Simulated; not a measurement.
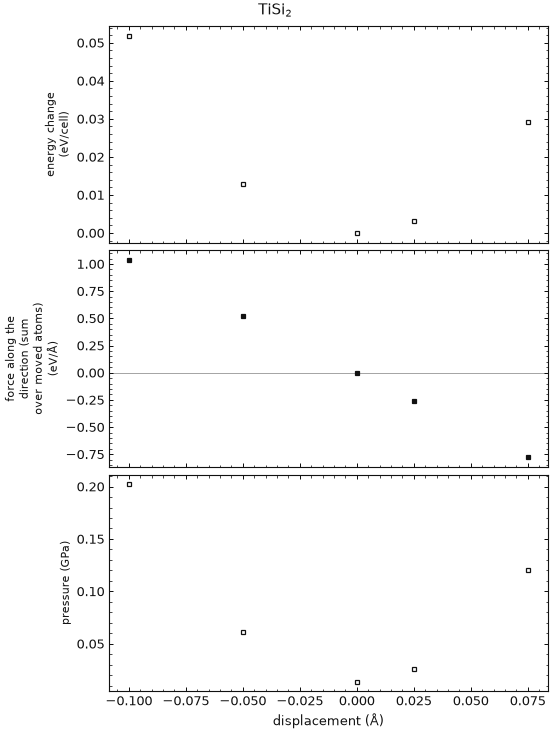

How it was computed, with an electronic-structure code: one atom of a crystal moved along a line, all else fixed, by plane-wave density functional theory with PAW datasets, free energies less that of the undisturbed cell, pressure positive in compression; scalar-relativistic. Level: PBE, no spin polarisation.

- wave cutoff: 420 eV
- k mesh: 12×12×8
- occupations: Gaussian
- smearing width: 0.15 eV
- k shift: (0, 0, 0) (mesh steps)
- start: relaxed
- moved atom: 1
- direction: (0, 1, 0) (Cartesian unit vector)

Starting cell:
```yaml
crystal:
  lattice:
    - [-2.97137, 3.40982, 0.00000]
    - [-1.48569, 1.70491, -4.20475]
    - [-5.94275, -3.40982, 0.00000]
  atoms:
    - { symbol: Ti, position: [0.66667, 0.00000, 0.66667] }
    - { symbol: Ti, position: [0.33333, 0.00000, 0.33333] }
    - { symbol: Ti, position: [0.00000, 0.00000, 0.00000] }
    - { symbol: Si, position: [0.66297, 0.34072, 0.33333] }
    - { symbol: Si, position: [0.32964, 0.34072, 0.00000] }
    - { symbol: Si, position: [0.99631, 0.34072, 0.66667] }
    - { symbol: Si, position: [0.00369, 0.65928, 0.33333] }
    - { symbol: Si, position: [0.67036, 0.65928, 0.00000] }
    - { symbol: Si, position: [0.33703, 0.65928, 0.66667] }
```

Figure. Energy change, force along the direction (sum over moved atoms) and pressure against displacement for TiSi₂, space group Immm (No. 71).

The energy rises on both sides of the starting structure, which is therefore the lowest of these points. The energy change is 0.0518 eV/cell at displacement −0.100 Å and 0.0292 eV/cell at 0.075 Å; the lowest computed point is at displacement 0.000 Å (0.0000 eV/cell). The force along the direction (sum over moved atoms) falls from 1.03 eV/Å at displacement −0.100 Å to −0.78 eV/Å at 0.075 Å, and changes sign near 0.000 Å. The pressure goes from 0.202 GPa at displacement −0.100 Å to 0.120 GPa at 0.075 Å, not monotonically, with a low of 0.014 GPa at 0.000 Å.

Run times: 5 of the runs behind this (PBE single point; inputs of 9 atoms) took 37 to 52 s of wall time each (median 39 s), on one thread of AMD EPYC 9R45 (Zen 5). Launch command: `dft run input.yaml --threads 1 --pin off --max-ram 2560MiB --backend cpu --events-out ev --progress --plain --runs-dir out`. The hosts were shared, and the program was a development build.
